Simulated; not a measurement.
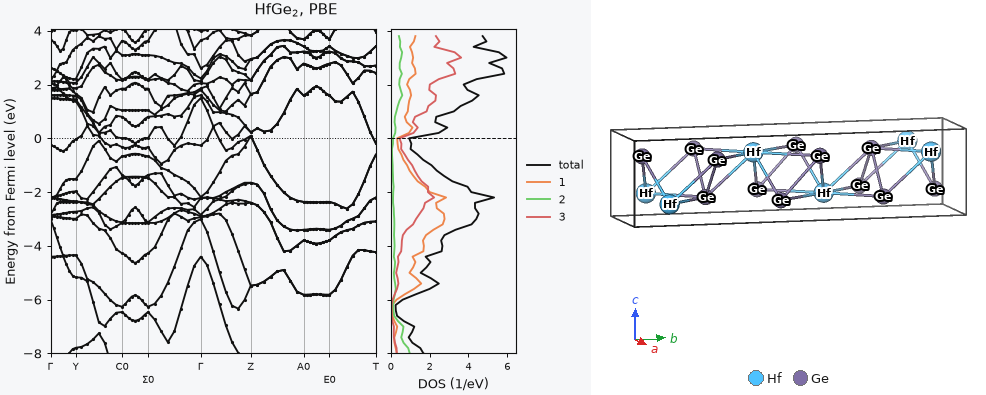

Band structure and density of states, beside the structure. Energies are counted from the Fermi level. The path runs straight from each named point to the next. The partial curves are projected on Löwdin-orthogonalised atomic shells.

The material is HfGe2, space group Cmcm, 6 atoms in the cell; a = 7.74 Å, b = 7.74 Å, c = 3.78 Å, α = 90.00°, β = 90.00°, γ = 151.47°.

Method: DFT, PBE, PAW with the program's default frozen-core files, scalar-relativistic, no spin polarisation, 8×8×7 k mesh, Fermi-Dirac smearing of 0.08 eV.

The numbered curves are projections. Which is which? The candidates: Ge 4p, Ge 4s, Hf 5d.

1 is Ge 4p; 2 is Ge 4s; 3 is Hf 5d.

Metal, semiconductor or insulator?

A metal: bands cross the Fermi level along this path.

Spin-orbit coupling is left out, which matters for Hf.

Cost: the run behind this (6 atoms in its input) took 28 s of wall time on 2 threads (processor not recorded). The program was a development build.
